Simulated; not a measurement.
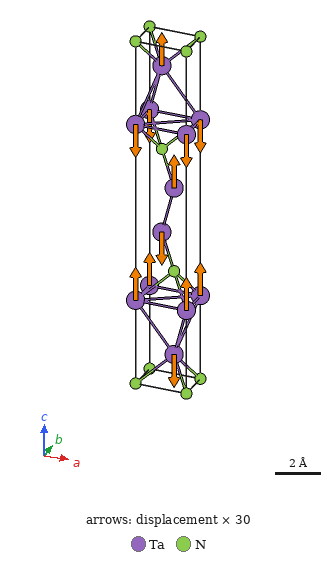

A relaxation of a crystal of Ta2N (a generated structure, set up in R-3m) (coarse preliminary run). The starting structure is drawn; orange arrows show the displacements (the part carried along by the change of the cell is left out), magnified 30 times.

A ball-and-stick model of the conventional cell (3 times the calculation's cell), seen slightly off an axis. Lengths and directions refer to the drawn axes.

Case: Mo → Ta on all its sites, cell and atoms relaxed.

All numbers below come from an electronic-structure code, DFT PBE, scalar-relativistic, plane waves, PAW.

Input file:
```yaml
crystal:
  lattice:
    - [1.5307809907, 0.8837968171, 5.2564672999]
    - [-1.5307809907, 0.8837968171, 5.2564672999]
    - [0.0, -1.7675936341, 5.2564672999]
  atoms:
    - { symbol: Ta, position: [0.2431468632, 0.2431468632, 0.2431468632] }
    - { symbol: Ta, position: [0.7568531368, 0.7568531368, 0.7568531368] }
    - { symbol: "N", position: [0.0, 0.0, 0.0] }
basis:
  ecutwfc: 420
kpoints:
  mp_grid: { grid: [9, 9, 9] }
hamiltonian:
  xc: pbe
scf:
  occupations: { method: gaussian, width: 0.1 }
output:
  forces: true
  stress: true
  eigenvalues: true
relax:
  adjacent_minimum: "off"
  f_tol: 0.05
  max_steps: 60
  cell: { stress_tol: 0.5 }
```

Q: Atoms of which element are displaced furthest, and by how much?

A: Tantalum: up to 0.052 Å, against 0.000 Å for nitrogen.

Q: What happened in the run?

A: The largest moves relative to the cell, 0.052 Å, are those of Ta1 and Ta2. Ta1 goes along +c. N stays in place. The drawn cell changes as follows: a = b 3.062 → 3.012 Å (−1.6 %), c 15.769 → 15.475 Å (−1.9 %); the volume changes by −5.0 %. Near-neighbour distances that change, for instance: Ta1–Ta2 3.349 → 3.201 Å, Ta1–N3 2.269 → 2.198 Å, Ta1–Ta1 3.062 → 3.012 Å, Ta1–Ta2 (another image) 2.990 → 3.022 Å. The space group stays R-3m (No. 166). Over 3 accepted moves (5 points after the start) the energy falls by 0.191 eV per cell of the calculation. Largest force component: 1.7 eV/Å at the start, 0.0059 eV/Å at the end. The pressure goes from −13.77 to −0.11 GPa. The line search rejected the trial step at point 1 of the run, counted from 0. The SCF was repeated once at an unchanged geometry on a basis and grid sized afresh for the cell, which shifted the energy by 2.9 meV per cell of the calculation at most.

Time and hardware: the PBE cell relaxation behind this (3 atoms in its input) needed 10 s (wall time) on one thread (processor not recorded). The program was a development build.
